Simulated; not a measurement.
**Run report: Ti, geometry relaxation (part 2 of 2)**

The same run, continued: Ti (slab, 6 atoms in the cell); DFT PBE, scalar-relativistic, plane waves, PAW, no spin polarisation; cutoff 420 eV, 12×12×1 k-mesh, Gaussian smearing of 0.1 eV. The structure derives from an entry of the Crystallography Open Database. It belongs to a series of runs on one base structure; here: (0 0 1) slab, atoms relaxed.

Geometry of the input (Å; fractional positions):
```
2.9385  0.0000  0.0000
-1.4692  2.5448  0.0000
0.0000  0.0000  26.6266
Ti 0.6667  0.3333  0.2817
Ti 0.3333  0.6667  0.3690
Ti 0.6667  0.3333  0.4563
Ti 0.3333  0.6667  0.5437
Ti 0.6667  0.3333  0.6310
Ti 0.3333  0.6667  0.7183
```

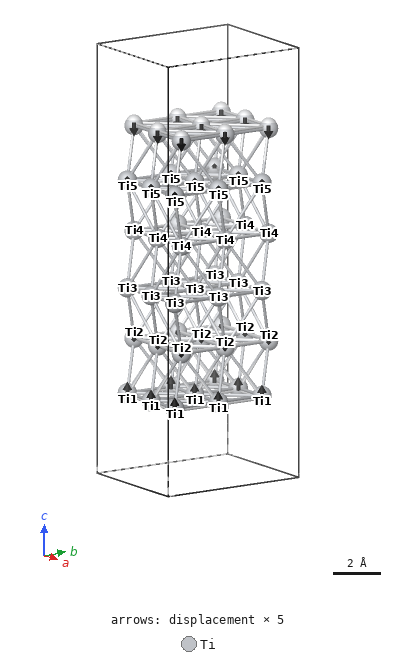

Fig. 1: Start (faint) and end (solid) with the displacements as black arrows, magnified 5 times (ball-and-stick view of the 3 × 3 repeat of the cell, with the vacuum cut short, seen slightly off an axis). The energy falls by 17.5 meV per atom in 3 geometry steps. Largest force component: 0.61 eV/Å at the start, 0.02 eV/Å at the end. The largest moves, 0.12 Å, are those of Ti1 and Ti6. The cell stays as it was. Among the contacts that change: Ti1–Ti2 2.878 → 2.747 Å, Ti2–Ti3 2.878 → 2.932 Å, Ti3–Ti4 2.878 → 2.844 Å. (Atoms are counted from 1 in the order of the input.)

```
WARN: The output density's exchange-correlation potential varies sharply where the density is thin. Do not read a vacuum level from v_tot or v_xc, or from such a field of the output density. On a cell that repeats whose density bears no net charge and no dipole along the vacuum's axis use v_es (v_loc + v_h of the components); under efield.dipole_correction with no amplitude use v_es + v_field, which holds any external_charges[].barrier, or the levels of the report's work_function block, which leave it out; under a non-zero efield.amplitude the vacuum is tilted and has no level; on a cell that repeats and bears such a dipole with no correction it is tilted too, and efield.dipole_correction with no amplitude gives each side of its ramp a level where efield: is served; in a cell that repeats whose density bears a net charge (total_charge, or a fill off its count) it is curved and has none; of a slab under crystal.periodic whose density bears no net charge use v_es, which has a level on each side, short of where the two are joined; of another it falls or rises all the way out and has none; of a slab beside external_charges read slab_vacuum_level instead, which it has where they leave it neutral. The grid or the basis barely resolves most such structure, and the values can differ between equally converged runs; as a rule a tighter scf.convergence.dr2_threshold does not remove it. Where the density itself ripples (under the LDA too) a higher basis.ecutwfc lessens it. The files hold the spikes' plane waves up to the density's cutoff. Files: v_tot_of_output_density and the like, and their columns of v_z.tsv (output.write_potential); v_xc_of_output_density and the like, and their columns of v_comp_z.tsv (output.write_potential_components). Measured: with its Gaussian average of σ = 0.25 Å subtracted twice, the exchange-correlation potential is over 0.1 eV at 812 of the grid points where the equally averaged density (valence and model cores) is under 1e-3 e/Å³, and 0.997 eV at the most among them, at an averaged density of 1.1e-7 e/Å³. The input density's (outcome.potential() and, of a run that writes arrays, v_tot and v_xc) is over 0.1 eV, so measured, at 120 points of its own thin density, 0.146 eV at the most. See output.write_potential in the manual, Limitations
SCF converged after 4 iterations
Free energy (F): -14996.176361 eV
Harris-Foulkes:  -14996.176361 eV  (|F-HF|=8.39e-9)
Internal energy: -14996.131926 eV  (E = F + TS)
E sigma→0 (E₀):  -14996.154143 eV
Entropy (-TS):   -0.044435 eV (-7.406 meV/atom)
Fermi energy:    5.026753 eV
Dipole field:    D = -0.000001 V/Å  (p = -0.000001 e·Å, saw-weighted, corrected)
Work function:   Φ+ = 4.4014 eV   Φ− = 4.4014 eV
Levels:          The Fermi level and band energies are counted from a zero that moves with the ramp; work functions are not
--- Per-component energies (eV) ---
  E_band       = -1544.871602
  E_kinetic    = 1633.490168
  E_local      = -70941.819708  (includes V_loc(G=0)·N_el)
  E_nonlocal   = 50.453652
  E_hartree    = 34734.429602
  E_xc         = -582.979791
  E_vxc        = -729.141969  (∫ρ·V_xc dr)
  E_paw        = -6286.332861  (= ΣΔE_a)
  E_vpaw       = -1026.700879  (= ΣTr[D̂ρ^β])
  E_aug_tail   = 0.000711  (compensation charges beyond the density's cutoff)
  E_efield     = 0.000000  (sawtooth field / dipole correction)
  E_vefield    = 0.000000  (∫n·V_field dr)
  E_ewald      = 26396.626300
  E_smearing   = -0.044435  (= −TS)
  E_closure    = 0.000000  (closes the sum)
  Σ components = -14996.176361   (vs F -14996.176361, Δ=0.00e0)
--- Forces (eV/Å), atoms counted from 1 ---
  atom   1  Ti    -0.00000000    -0.00000000    -0.00477362
  atom   2  Ti    -0.00000000     0.00000000    -0.00320040
  atom   3  Ti     0.00000000    -0.00000000    -0.01981986
  atom   4  Ti    -0.00000000     0.00000000     0.01982323
  atom   5  Ti     0.00000000    -0.00000000     0.00319316
  atom   6  Ti    -0.00000000     0.00000000     0.00477852
  max |Σ_I F_I| component: 1.03e-6 eV/Å
--- Band table (eV; the first three rows and the last of 19) ---
  k-point 0: bands = ["-51.8339", "-51.8332", "-51.7774", "-51.7029", "-51.6182", "-51.6138", "-28.3968", "-28.3493", "-28.2358", "-27.9582", "-27.8008", "-27.8008", "-27.8006", "-27.8006", "-27.7531", "-27.7403", "-27.7403", "-27.6878", "-27.6846", "-27.6846", "-27.6212", "-27.6212", "-27.6181", "-27.6181", "-0.9676", "-0.4370", "0.3346", "1.2309", "1.9171", "2.2603", "4.7681", "4.8303", "5.2835", "5.4407", "5.6327", "5.6328", "5.6328", "5.6455", "5.6455", "5.7322", "5.7322", "5.7484", "5.7484", "5.9610"]
  k-point 1: bands = ["-51.8280", "-51.8274", "-51.7713", "-51.6989", "-51.6146", "-51.6105", "-28.3835", "-28.3400", "-28.2324", "-27.9701", "-27.8473", "-27.8344", "-27.8095", "-27.8092", "-27.7666", "-27.7553", "-27.7495", "-27.6995", "-27.6908", "-27.6879", "-27.6464", "-27.6459", "-27.6268", "-27.6233", "-0.7757", "-0.2508", "0.5136", "1.4018", "2.0854", "2.4190", "4.6976", "4.7331", "5.1248", "5.2741", "5.3602", "5.5174", "5.5439", "5.7269", "5.7435", "5.7547", "5.7662", "5.8247", "5.8754", "5.8896"]
  k-point 2: bands = ["-51.8119", "-51.8115", "-51.7545", "-51.6881", "-51.6047", "-51.6014", "-28.3467", "-28.3157", "-28.2254", "-28.0156", "-27.9461", "-27.9169", "-27.8353", "-27.8331", "-27.8327", "-27.8111", "-27.7741", "-27.7328", "-27.7131", "-27.7080", "-27.7004", "-27.6908", "-27.6425", "-27.6377", "-0.2266", "0.2762", "1.0112", "1.8656", "2.5366", "2.8346", "4.3793", "4.4755", "4.7581", "4.8405", "5.0945", "5.1892", "5.2240", "5.4739", "5.6865", "5.8084", "5.9498", "5.9816", "6.0111", "6.0264"]
  k-point 18: bands = ["-51.7341", "-51.7341", "-51.6536", "-51.6536", "-51.5593", "-51.5593", "-28.2269", "-28.2269", "-28.2050", "-28.2050", "-28.1616", "-28.1573", "-28.1257", "-28.1257", "-28.0960", "-27.9840", "-27.9367", "-27.9367", "-27.9023", "-27.8868", "-27.8121", "-27.8121", "-27.7529", "-27.7529", "3.3493", "3.4313", "3.5874", "3.6717", "3.6717", "3.7760", "3.8068", "3.8068", "3.8352", "4.2238", "4.2238", "4.8913", "4.8913", "5.1171", "5.1171", "5.1303", "5.1361", "5.3335", "5.3335", "6.5192"]
--- Relaxed structure (4 steps of the walk, 4 accepted, 0 SCFs on fresh bases) ---
  F+E_penalty+E_count = -14996.17636110 eV   max|allowed force component| = 1.982e-2 eV/Å
  atoms:
    - { symbol: Ti, position: [0.6666666666666666, 0.33333333333333337, 0.2862080564511162] }
    - { symbol: Ti, position: [0.3333333333333333, 0.6666666666666666, 0.3673324513735366] }
    - { symbol: Ti, position: [0.6666666666666666, 0.33333333333333337, 0.45714685157427354] }
    - { symbol: Ti, position: [0.3333333333333333, 0.6666666666666666, 0.5428531212836606] }
    - { symbol: Ti, position: [0.6666666666666666, 0.33333333333333337, 0.6326675799801874] }
    - { symbol: Ti, position: [0.3333333333333333, 0.6666666666666666, 0.7137919393372262] }
```

**Trajectory as extended XYZ (Å, eV, eV/Å), 4 frames, from step=1 to step=4**
```
6
Lattice="2.9385 0.0000 0.0000 -1.4692 2.5448 0.0000 0.0000 0.0000 26.6266" Properties=species:S:1:pos:R:3:forces:R:3 step=1 energy=-14996.07107
Ti    1.4692    0.8483    7.5000    0.0000   0.0000   0.5288
Ti    0.0000    1.6965    9.8253    0.0000   0.0000  -0.6094
Ti    1.4692    0.8483   12.1506    0.0000   0.0000   0.0645
Ti    0.0000    1.6965   14.4760    0.0000   0.0000  -0.0645
Ti    1.4692    0.8483   16.8013    0.0000   0.0000   0.6094
Ti    0.0000    1.6965   19.1266    0.0000   0.0000  -0.5288
6
Lattice="2.9385 0.0000 0.0000 -1.4692 2.5448 0.0000 0.0000 0.0000 26.6266" Properties=species:S:1:pos:R:3:forces:R:3 step=2 energy=-14996.13166
Ti    1.4692    0.8483    7.6849    0.0000   0.0000  -0.4936
Ti    0.0000    1.6965    9.7614    0.0000   0.0000   0.4591
Ti    1.4692    0.8483   12.1424    0.0000   0.0000   0.2039
Ti    0.0000    1.6965   14.4842    0.0000   0.0000  -0.2039
Ti    1.4692    0.8483   16.8652    0.0000   0.0000  -0.4591
Ti    0.0000    1.6965   18.9417    0.0000   0.0000   0.4936
6
Lattice="2.9385 0.0000 0.0000 -1.4692 2.5448 0.0000 0.0000 0.0000 26.6266" Properties=species:S:1:pos:R:3:forces:R:3 step=3 energy=-14996.17636
Ti    1.4692    0.8483    7.6207    0.0000   0.0000  -0.0051
Ti    0.0000    1.6965    9.7808    0.0000   0.0000  -0.0035
Ti    1.4692    0.8483   12.1723    0.0000   0.0000  -0.0199
Ti    0.0000    1.6965   14.4543    0.0000   0.0000   0.0199
Ti    1.4692    0.8483   16.8458    0.0000   0.0000   0.0035
Ti    0.0000    1.6965   19.0058    0.0000   0.0000   0.0051
6
Lattice="2.9385 0.0000 0.0000 -1.4692 2.5448 0.0000 0.0000 0.0000 26.6266" Properties=species:S:1:pos:R:3:forces:R:3 step=4 energy=-14996.17636
Ti    1.4692    0.8483    7.6207    0.0000   0.0000  -0.0048
Ti    0.0000    1.6965    9.7808    0.0000   0.0000  -0.0032
Ti    1.4692    0.8483   12.1723    0.0000   0.0000  -0.0198
Ti    0.0000    1.6965   14.4543    0.0000   0.0000   0.0198
Ti    1.4692    0.8483   16.8458    0.0000   0.0000   0.0032
Ti    0.0000    1.6965   19.0058    0.0000   0.0000   0.0048
```

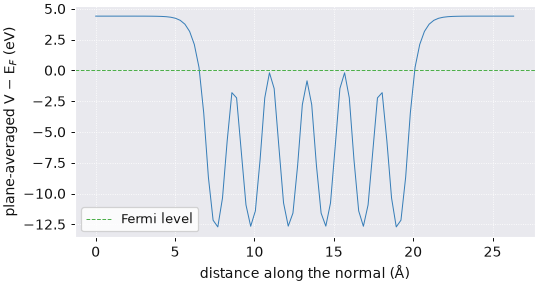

Fig. 2: Plane average of the electrostatic potential energy of an electron across the cell, from the Fermi level. The vacuum level lies 4.40 eV above the Fermi level.

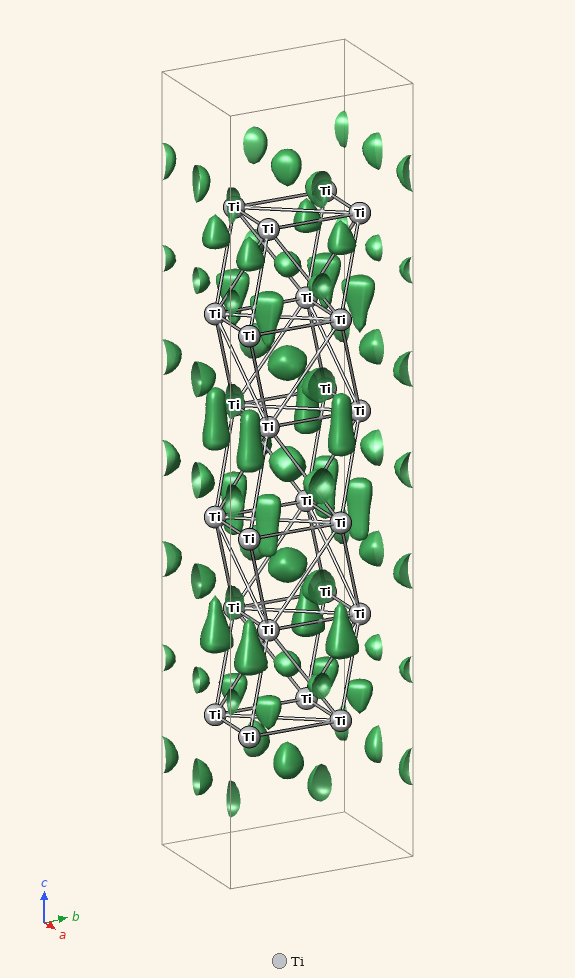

Fig. 3: Isosurface of the ELF at 0.65 (green), seen slightly off an axis. Only the valence region is drawn (cores and ρ < 0.01 e/Å³ removed). Sticks mark near contacts. Along the contacts the grid gives the following. Ti–Ti (2.75 Å): the ELF is about 0.20 at the midpoint; no localised pair between them. Ti–Ti (2.84 Å): the ELF is about 0.20 at the midpoint; no shared electron pair. The plotted fields are those of the smooth pseudo-waves, so they aren't physical inside the PAW spheres.

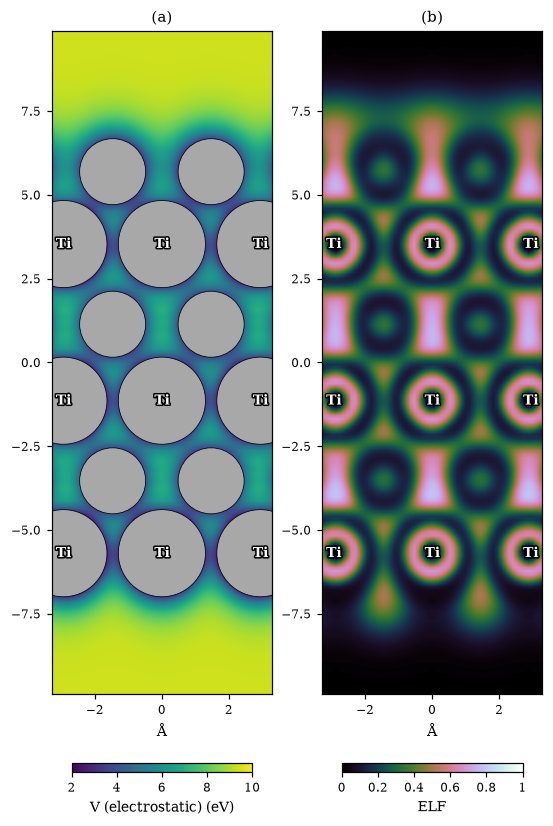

Fig. 4: (a) electrostatic potential (local pseudopotential plus Hartree) felt by an electron; (b) ELF on the (100) plane of the calculation cell, a cut from vacuum to vacuum. Grey discs, where drawn, cover atomic cores. The section cuts through Ti sites. Ti–Ti (2.94 Å): the ELF is about 0.25 at the midpoint; no shared electron pair. The strong features right at Ti lie inside the PAW spheres (semicore, d or f shells) and say nothing about bonding.

**Key numbers**

| quantity | value |
| --- | --- |
| outcome | converged |
| electrons treated | 72 |
| free energy | −14996.1764 eV |
| work function, top face | 4.40 eV |
| work function, bottom face | 4.40 eV |
| Fermi energy | 5.027 eV |
| gap on the k-point mesh | none (metallic) |
| final volume | 199.11 Å³ |
| work function (upper face) | 4.40 eV |
| largest force (length of the vector) at the end | 0.020 eV/Å |
| hardware | 1 thread of Arm Neoverse V1, 24 GiB of memory available, shared host |
| wall time | 77 s |
| peak memory | 0.43 GiB |

Warnings of the run: the exchange-correlation potential is rough where the density is thin.
